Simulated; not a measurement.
Take the following structure.

```cif
data_structure
_symmetry_space_group_name_H-M 'P 1'
_symmetry_Int_Tables_number 1
_cell_length_a 2.4447
_cell_length_b 2.4447
_cell_length_c 8.3553
_cell_angle_alpha 90.000
_cell_angle_beta 90.000
_cell_angle_gamma 120.000
_cell_volume 43.25
loop_
_atom_site_label
_atom_site_type_symbol
_atom_site_fract_x
_atom_site_fract_y
_atom_site_fract_z
_atom_site_occupancy
C1 C 0.33333 0.66667 0.50000 1
C2 C 0.66667 0.33333 0.50000 1
```

Question: What crystal do these data define?

Answer: The element is carbon. The cell holds two atoms. The coordination shell of C holds three C in a trigonal planar arrangement at 1.41 Å. The bonds build C layers parallel to (001).

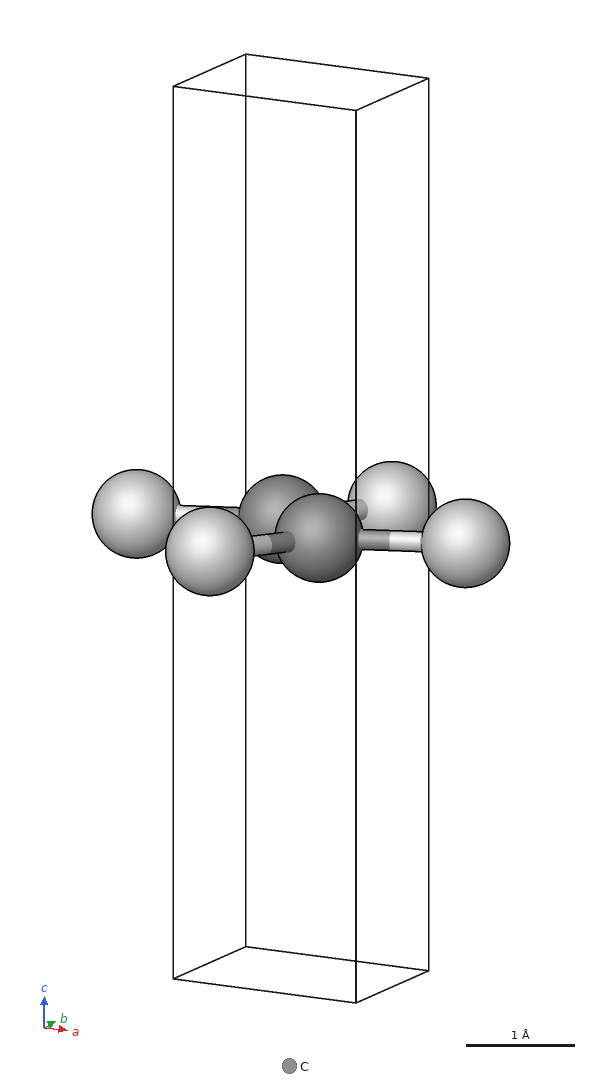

Structure drawing (ball-and-stick), viewed slightly off an axis. The wireframe shows the simulation cell. Atoms just outside the outline that bond to atoms inside are added, in fainter colours. Colours: carbon grey.

The model was built from a structure listed in the Materials Project. Earlier steps of the study may have refined or changed the cell and positions. An electronic-structure calculation with the program was run on it.

Cost: the LDA phonon run behind this needed 12 s on one thread of Intel Xeon 6975P-C (Granite Rapids), with a peak memory of 0.64 GiB. Launch command: `dft run input.yaml --threads 1 --pin off --max-ram 3072MiB --backend cpu --events-out ev --progress --plain --runs-dir out`. The host was shared, and the program was a development build.
